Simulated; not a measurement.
## Geometry relaxation, with input and output: Ag

- system: Ag (Fm-3m, 1 atom in the cell)
- method: DFT PBE+D3(BJ), scalar-relativistic, plane waves, PAW, no spin polarisation

The structure derives from an entry of the Crystallography Open Database. Figures and captions count atoms from 1; the log counts them from 0 in places.

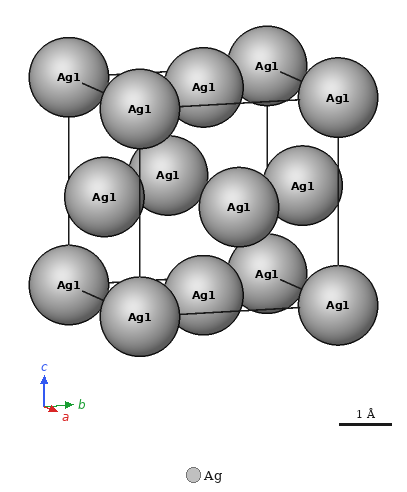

The input geometry (spheres-only view of the cell 4 times as large as that of the calculation, set on its symmetry axes, seen slightly off an axis; atoms are numbered from 1 in the order of the input). An atom can appear more than once, as a periodic image.

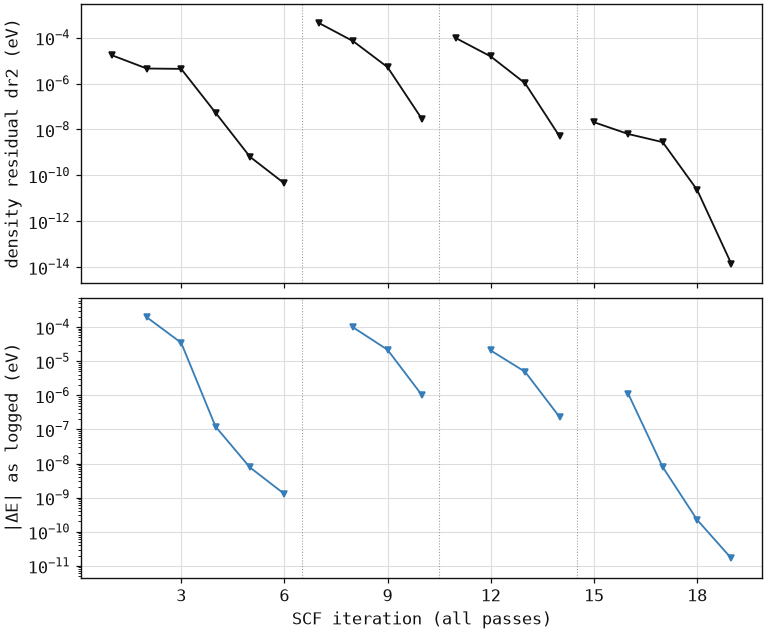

Convergence of the self-consistent field: density residual dr2 and size of the energy change against the SCF iteration. The dotted lines part the SCF passes of the relaxation: geometry steps, rejected trials and re-solves on a re-selected basis. The passes take 6, 4, 4 and 5 iterations.

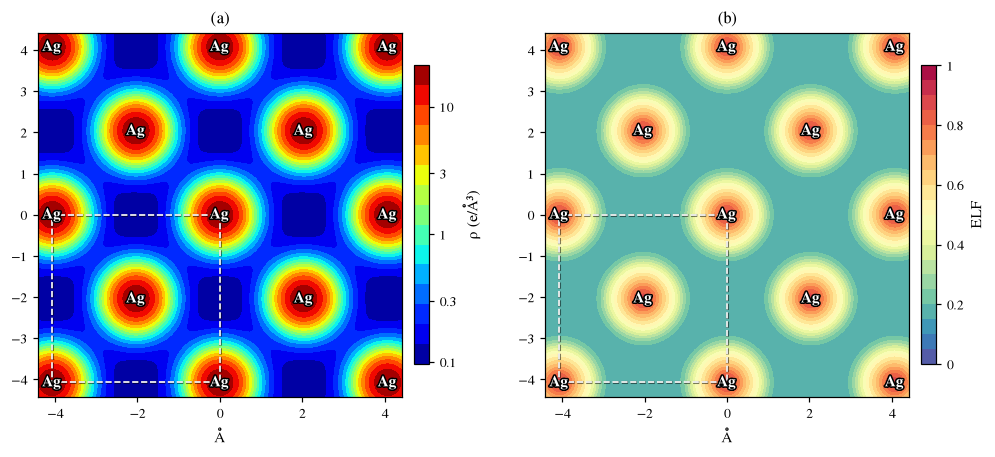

(a) valence charge density (pseudo); (b) electron localisation function on the (010) plane of the conventional cell. The section cuts through Ag sites. Ag–Ag (2.88 Å): ρ at the midpoint is about 0.22 e/Å³; the ELF is about 0.15 at the midpoint; no shared electron pair. Away from the nuclei the density in this plane falls to 0.1 e/Å³ at its lowest. The strong features right at Ag lie inside the PAW spheres (semicore, d or f shells) and say nothing about bonding. The plotted fields are those of the smooth pseudo-waves, so they aren't physical inside the PAW spheres.

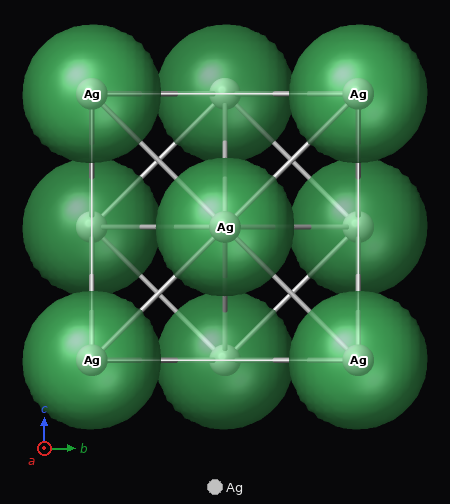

Isosurface of the valence electron density at 0.5 e/Å³ (green), seen along the a axis. Sticks mark near contacts. The outline is the cell set on symmetry axes. At this value the density breaks into separate islands; it holds about 85 % of the electrons treated as valence (semicore included). It is pinched off along the Ag–Ag (2.88 Å) contacts. On the grid the lowest density along these lines, outside the cores, is 0.22 e/Å³ (Ag–Ag, 2.88 Å).

The input and output of the run follow.

## Input file
```yaml
crystal:
  lattice:
    - [0.0, 2.04275, 2.04275]
    - [2.04275, 0.0, 2.04275]
    - [2.04275, 2.04275, 0.0]
  atoms:
    - { symbol: Ag, position: [0.0, 0.0, 0.0] }
basis:
  ecutwfc: 420
kpoints:
  mp_grid: { grid: [18, 18, 18] }
hamiltonian:
  xc: pbe
  dispersion: d3bj
scf:
  occupations: { method: gaussian, width: 0.1 }
output:
  forces: true
  stress: true
  eigenvalues: true
  write_density: true
  write_potential: true
  elf: true
  volumetric_format: npy
relax:
  adjacent_minimum: "off"
  f_tol: 0.005
  max_steps: 80
  cell: { stress_tol: 0.05 }
```

Command:
```bash
dft run input.yaml --threads 8 --pin off --max-ram 22528MiB --backend cpu --events-out ev --progress --plain --runs-dir out
```

## Log
```
Engine: dft, x86_64-unknown-linux-gnu
Pseudopotentials: kind: paw
Pseudopotential: Ag, paw, valence charge 19, recommended cutoff 420 eV (normal), Ag.paw
Functional definition: PBE
  parameter kappa = 0.804
  parameter beta = 0.06672455060314922
  exchange = pbe_x(kappa = kappa, mu = beta*pi^2/3)
  correlation = pbe_c(beta = beta)
Crystal: 1 atoms, lattice volume = 17.048 Å³
Basis set: ecut = 420 eV, 331 PW (Γ), exchange–correlation on 40×40×40 points (8 copies of the dense FFT grid, shifted against one another)
Bands: 14, of which v1, the nominal top of the filled ones, is band 10 counted from 1 (9 counted from 0)
Symmetry: 48 space group operations
Space group: Fm-3m (ITA 225), of the structure as read, at distance tolerance 2.6e-5 Å
k-points: 195 of 5832
Non-local potential: Ag, projectors of the file, l = 0: 3, l = 1: 2, l = 2: 2, l = 3: 1
PAW form: soft (Blöchl's): semilocal exchange-correlation on the pseudo side does not see the compensation charge
PAW one-centre angular grid: Ag, 590 points (default); XC on 64 Gauss nodes
Initial density: superposition of atomic densities (neutral atoms: chi_scale 0, normalization atom), corrected by the library's trained network
Initial wavefunctions: pseudopotential atomic-orbital guess
Functional: x = pbe(κ = 0.804, μ = 0.2195149727645171), c = pbe(β = 0.06672455060314922)
SCF iter   1: F=—  HF=-7591.134515 eV  |F-HF|=—  |Δ(HF+E_count)|=         —  Δρ=8.31e-4  dr2=1.68e-5  ethr=1.77e-3  ⟨swp⟩=4.6  Hψ=13575  notcnv=0
preconditioner: auto → none  [insulator: Δε(μ)=0.173 eV  Ē_g=16.264 eV  σ=0.100 eV  W_gap=0.67  n_scr=8 (ndim 8)  ℏωp=29.8 eV  f_vac=0.000  D(μ)=0.20/eV (n_scr^D=0)  ε∞_Penn≈4.4]
SCF iter   2: F=—  HF=-7591.134710 eV  |F-HF|=—  |Δ(HF+E_count)|=   1.95e-4  Δρ=4.35e-4  dr2=4.53e-6  ethr=8.85e-8  ⟨swp⟩=2.1  Hψ=6187  notcnv=0
SCF iter   3: F=—  HF=-7591.134745 eV  |F-HF|=—  |Δ(HF+E_count)|=   3.48e-5  Δρ=1.85e-4  dr2=4.36e-6  ethr=2.39e-8  ⟨swp⟩=2.0  Hψ=4517  notcnv=0
iter 4 did not close the SCF: its close was put off for the readings that it lacked (scf_convergence_deferred on its scf_iter line)
SCF iter   4: F=-7591.134745 eV  HF=-7591.134745 eV  |F-HF|=3.53e-8  |Δ(HF+E_count)|=   1.21e-7  Δρ=2.09e-5  dr2=5.37e-8  ethr=2.30e-8  ⟨swp⟩=2.2  Hψ=3693  notcnv=0
iter 5 did not close the SCF: its close was put off for the readings that it lacked (scf_convergence_deferred on its scf_iter line)
SCF iter   5: F=-7591.134745 eV  HF=-7591.134745 eV  |F-HF|=1.03e-9  |Δ(HF+E_count)|=   7.67e-9  Δρ=3.90e-6  dr2=6.44e-10  ethr=2.82e-10  ⟨swp⟩=2.0  Hψ=3959  notcnv=0
SCF iter   6: F=-7591.134745 eV  HF=-7591.134745 eV  |F-HF|=3.37e-11  |Δ(HF+E_count)|=   1.28e-9  Δρ=5.58e-7  dr2=4.46e-11  ethr=3.39e-12  ⟨swp⟩=3.9  Hψ=12319  notcnv=0
SCF 1 converged in 6 iterations: F = -7591.134745 eV  dr2 = 4.46e-11
  greatest PAW one-centre occupation: 1.000 electrons in one spin orbital (limit 2), on the Ag atom at site 0 (counted from 0), in its partial waves of l = 0
relax step   1: F+E_penalty+E_count = -7591.13474480 eV  Δ(F+E_penalty+E_count) = +0.000e0 eV  max|allowed force component| = 0.000e0 eV/Å  Δτ_max = 0.0000 Å  P = -0.991 GPa  Ω = 17.048 Å³  (6 SCF iters, dr2 threshold 1.00e-7 eV, accepted)
Crystal: 1 atoms, lattice volume = 16.770 Å³
Initial density: handed on by an earlier stage of this run
Initial wavefunctions: those handed on with the density
iter 1 solved again at ethr=2.43e-6 eV; its pass at ethr=3.10e-3 eV (dr2=4.63e-4 eV) is discarded
SCF iter   1: F=—  HF=-7591.135143 eV  |F-HF|=—  |Δ(HF+E_count)|=         —  Δρ=1.54e-3  dr2=4.40e-4  ethr=2.43e-6  ⟨swp⟩=1.8  Hψ=17697  notcnv=0
preconditioner: auto → none  [insulator: Δε(μ)=0.186 eV  Ē_g=16.416 eV  σ=0.100 eV  W_gap=0.70  n_scr=8 (ndim 8)  ℏωp=30.1 eV  f_vac=0.000  D(μ)=0.19/eV (n_scr^D=0)  ε∞_Penn≈4.4]
SCF iter   2: F=—  HF=-7591.135045 eV  |F-HF|=—  |Δ(HF+E_count)|=   9.83e-5  Δρ=8.93e-4  dr2=7.03e-5  ethr=2.32e-6  ⟨swp⟩=2.2  Hψ=3924  notcnv=0
SCF iter   3: F=—  HF=-7591.135023 eV  |F-HF|=—  |Δ(HF+E_count)|=   2.17e-5  Δρ=2.48e-4  dr2=5.20e-6  ethr=3.70e-7  ⟨swp⟩=2.5  Hψ=4319  notcnv=0
SCF iter   4: F=-7591.135022 eV  HF=-7591.135022 eV  |F-HF|=9.61e-9  |Δ(HF+E_count)|=   1.01e-6  Δρ=2.26e-5  dr2=2.85e-8  ethr=5.26e-10  ⟨swp⟩=5.8  Hψ=14509  notcnv=0
SCF 2 converged in 4 iterations: F = -7591.135022 eV  dr2 = 2.85e-8
relax step   2: F+E_penalty+E_count = -7591.13502235 eV  Δ(F+E_penalty+E_count) = -2.775e-4 eV  max|allowed force component| = 0.000e0 eV/Å  Δτ_max = 0.0000 Å  P = +0.843 GPa  Ω = 16.770 Å³  energy of the carried Pulay correction = +1.193e-4 eV  (4 SCF iters, dr2 threshold 1.00e-7 eV, accepted)
Crystal: 1 atoms, lattice volume = 16.897 Å³
iter 1 solved again at ethr=3.92e-7 eV; its pass at ethr=3.10e-3 eV (dr2=7.45e-5 eV) is discarded
SCF iter   1: F=—  HF=-7591.135316 eV  |F-HF|=—  |Δ(HF+E_count)|=         —  Δρ=7.06e-4  dr2=9.35e-5  ethr=3.92e-7  ⟨swp⟩=2.1  Hψ=17189  notcnv=0
preconditioner: auto → none  [insulator: Δε(μ)=0.179 eV  Ē_g=16.359 eV  σ=0.100 eV  W_gap=0.68  n_scr=8 (ndim 8)  ℏωp=30.0 eV  f_vac=0.000  D(μ)=0.19/eV (n_scr^D=0)  ε∞_Penn≈4.4]
SCF iter   2: F=—  HF=-7591.135296 eV  |F-HF|=—  |Δ(HF+E_count)|=   2.07e-5  Δρ=4.10e-4  dr2=1.52e-5  ethr=3.92e-7  ⟨swp⟩=2.1  Hψ=3928  notcnv=0
SCF iter   3: F=—  HF=-7591.135291 eV  |F-HF|=—  |Δ(HF+E_count)|=   4.89e-6  Δρ=1.10e-4  dr2=1.03e-6  ethr=7.99e-8  ⟨swp⟩=2.5  Hψ=4327  notcnv=0
SCF iter   4: F=-7591.135291 eV  HF=-7591.135291 eV  |F-HF|=1.47e-9  |Δ(HF+E_count)|=   2.33e-7  Δρ=9.47e-6  dr2=5.06e-9  ethr=5.26e-10  ⟨swp⟩=5.0  Hψ=13720  notcnv=0
SCF 3 converged in 4 iterations: F = -7591.135291 eV  dr2 = 5.06e-9
relax step   3: F+E_penalty+E_count = -7591.13529058 eV  Δ(F+E_penalty+E_count) = -2.682e-4 eV  max|allowed force component| = 0.000e0 eV/Å  Δτ_max = 0.0000 Å  P = -0.018 GPa  Ω = 16.897 Å³  energy of the carried Pulay correction = +6.475e-5 eV  (4 SCF iters, dr2 threshold 1.00e-7 eV, accepted)
Initial wavefunctions: pseudopotential atomic-orbital guess (no wavefunctions were taken with the density)
iter 1 solved again at ethr=7.36e-9 eV; its pass at ethr=3.10e-3 eV (dr2=1.40e-6 eV) is discarded
SCF iter   1: F=—  HF=-7591.135222 eV  |F-HF|=—  |Δ(HF+E_count)|=         —  Δρ=2.83e-5  dr2=2.07e-8  ethr=7.36e-9  ⟨swp⟩=3.0  Hψ=21193  notcnv=0
preconditioner: auto → none  [insulator: Δε(μ)=0.179 eV  Ē_g=16.353 eV  σ=0.100 eV  W_gap=0.69  n_scr=8 (ndim 8)  ℏωp=30.0 eV  f_vac=0.000  D(μ)=0.19/eV (n_scr^D=0)  ε∞_Penn≈4.4]
SCF iter   2: F=—  HF=-7591.135223 eV  |F-HF|=—  |Δ(HF+E_count)|=   1.10e-6  Δρ=1.41e-5  dr2=6.32e-9  ethr=1.09e-10  ⟨swp⟩=2.2  Hψ=3943  notcnv=0
SCF iter   3: F=—  HF=-7591.135223 eV  |F-HF|=—  |Δ(HF+E_count)|=   7.90e-9  Δρ=5.28e-6  dr2=2.80e-9  ethr=3.32e-11  ⟨swp⟩=2.1  Hψ=3769  notcnv=0
SCF iter   4: F=—  HF=-7591.135223 eV  |F-HF|=—  |Δ(HF+E_count)|=  2.24e-10  Δρ=6.16e-7  dr2=2.35e-11  ethr=1.48e-11  ⟨swp⟩=2.3  Hψ=3989  notcnv=0
SCF iter   5: F=-7591.135223 eV  HF=-7591.135223 eV  |F-HF|=0.00e0  |Δ(HF+E_count)|=  1.64e-11  Δρ=1.27e-8  dr2=1.35e-14  ethr=1.00e-12  ⟨swp⟩=4.2  Hψ=9162  notcnv=0
SCF 4 converged in 5 iterations: F = -7591.135223 eV  dr2 = 1.35e-14
relax step   4: F+E_penalty+E_count = -7591.13522340 eV  Δ(F+E_penalty+E_count) = +6.718e-5 eV  max|allowed force component| = 0.000e0 eV/Å  Δτ_max = 0.0000 Å  P = -0.015 GPa  Ω = 16.897 Å³  stress off target by 1.45e-2 GPa  SCF on the basis re-selected at this cell (its energy is not comparable with the rows above)  (5 SCF iters)
basis re-selected at this cell: Δ(F+E_penalty+E_count) = +6.718e-5 eV, ΔP = +0.003 GPa vs the last step (what re-selecting the basis moved, of the pressure what is left beyond the Pulay correction that the steps carried, after the strain that the cell walked since its last selection, with what the two solves' SCF thresholds leave and, on support functions, any second-order correction that the steps lacked; it is no measure of the basis error at this ecutwfc). This SCF's stress stands 1.45e-2 GPa from its target on what of the cell is left free (relax.cell.stress_tol is 5.00e-2 GPa) and its largest allowed force component is 0.00e0 eV/Å (relax.f_tol is 5.00e-3 eV/Å): within both
SCF converged after 5 iterations
Free energy (F): -7591.135223 eV
Harris-Foulkes:  -7591.135223 eV  (|F-HF|=0.00e0)
Internal energy: -7591.134249 eV  (E = F + TS)
E sigma→0 (E₀):  -7591.134736 eV
Entropy (-TS):   -0.000975 eV (-0.975 meV/atom)
Fermi energy:    17.547396 eV
--- Per-component energies (eV) ---
  E_band       = -230.568331
  E_kinetic    = 527.710171
  E_local      = -2179.560699  (includes V_loc(G=0)·N_el)
  E_nonlocal   = 79.837195
  E_hartree    = 994.013146
  E_xc         = -185.169350
  E_vxc        = -235.319576  (∫ρ·V_xc dr)
  E_paw        = -3901.867056  (= ΣΔE_a)
  E_vpaw       = -411.262038  (= ΣTr[D̂ρ^β])
  E_aug_tail   = 0.000325  (compensation charges beyond the density's cutoff)
  E_ewald      = -2925.503386
  E_disp       = -0.594594  (pairwise vdW)
  E_smearing   = -0.000975  (= −TS)
  E_closure    = 0.000000  (closes the sum)
  Σ components = -7591.135223   (vs F -7591.135223, Δ=0.00e0)
--- Forces (eV/Å), atoms counted from 1 ---
  atom   1  Ag    -0.00000000     0.00000000     0.00000000
  max |Σ_I F_I| component: 1.49e-32 eV/Å
--- Stress (GPa, compression-positive) ---
       -0.014541      -0.000000       0.000000
       -0.000000      -0.014541       0.000000
        0.000000       0.000000      -0.014541
  P = ⅓ Tr σ = -0.0145 GPa (-0.145 kbar)
--- Band table (eV; the first three rows and the last of 195) ---
  k-point 0: bands = ["-74.4146", "-37.8029", "-37.8029", "-37.8029", "9.7240", "12.7543", "12.7543", "12.7543", "13.8101", "13.8101", "33.4750", "37.1073", "37.1073", "37.1073"]
  k-point 1: bands = ["-74.4141", "-37.8080", "-37.8036", "-37.8036", "9.8217", "12.7311", "12.7818", "12.7818", "13.7993", "13.7993", "33.5025", "36.2952", "37.1552", "37.1552"]
  k-point 2: bands = ["-74.4125", "-37.8229", "-37.8059", "-37.8059", "10.1041", "12.6768", "12.8534", "12.8534", "13.7781", "13.7781", "33.3095", "34.8852", "37.2760", "37.2760"]
  k-point 194: bands = ["-74.3907", "-37.9248", "-37.9081", "-37.8690", "11.8132", "12.2166", "12.7516", "13.8479", "14.8352", "22.8788", "24.2595", "24.6089", "25.8767", "39.2808"]
--- Relaxed structure (3 steps of the walk, 3 accepted, 1 SCFs on fresh bases) ---
  F+E_penalty+E_count = -7591.13522340 eV   max|allowed force component| = 0.000e0 eV/Å   (the final SCF, on the basis selected at the relaxed cell)
  cell:  # Å, volume = 16.8968 Å³
    - [5.254602408923577e-35, 2.03668882572627, 2.03668882572627]
    - [2.03668882572627, 4.2196049647416605e-35, 2.03668882572627]
    - [2.03668882572627, 2.03668882572627, -3.264222708573737e-35]
  atoms:
    - { symbol: Ag, position: [0.0, 0.0, 0.0] }
```

## Trajectory as extended XYZ (Å, eV, eV/Å), 4 frames, from step=1 to step=4
```
1
Lattice="0.0000 2.0427 2.0427 2.0427 0.0000 2.0427 2.0427 2.0427 0.0000" Properties=species:S:1:pos:R:3:forces:R:3 step=1 energy=-7591.13475 pressure_GPa=-0.99
Ag    0.0000    0.0000    0.0000    0.0000   0.0000   0.0000
1
Lattice="0.0000 2.0316 2.0316 2.0316 0.0000 2.0316 2.0316 2.0316 0.0000" Properties=species:S:1:pos:R:3:forces:R:3 step=2 energy=-7591.13502 pressure_GPa=0.84
Ag    0.0000    0.0000    0.0000    0.0000   0.0000   0.0000
1
Lattice="0.0000 2.0367 2.0367 2.0367 0.0000 2.0367 2.0367 2.0367 0.0000" Properties=species:S:1:pos:R:3:forces:R:3 step=3 energy=-7591.13529 pressure_GPa=-0.02
Ag    0.0000    0.0000    0.0000    0.0000   0.0000   0.0000
1
Lattice="0.0000 2.0367 2.0367 2.0367 0.0000 2.0367 2.0367 2.0367 0.0000" Properties=species:S:1:pos:R:3:forces:R:3 step=4 energy=-7591.13522 pressure_GPa=-0.01
Ag    0.0000    0.0000    0.0000    0.0000   0.0000   0.0000
```

## Results in brief

| quantity | value |
| --- | --- |
| outcome | converged |
| space group (tolerance 0.01 Å) | Fm-3m (225) |
| electrons treated | 19 |
| free energy | −7591.1352 eV |
| Fermi energy | 17.547 eV |
| gap on the k-point mesh | none (metallic) |
| pressure | −0.01 GPa |
| final volume | 16.90 Å³ |
| largest force (length of the vector) at the end | under 0.001 eV/Å |
| final cell | a = 2.880 Å, b = 2.880 Å, c = 2.880 Å, α = 60.00°, β = 60.00°, γ = 60.00° |
| hardware | 8 threads of Intel Xeon (Sapphire Rapids), 64 GiB of memory available, shared host |
| wall time | 1.6 s (CPU time 7.9 s) |
| peak memory | 0.45 GiB |
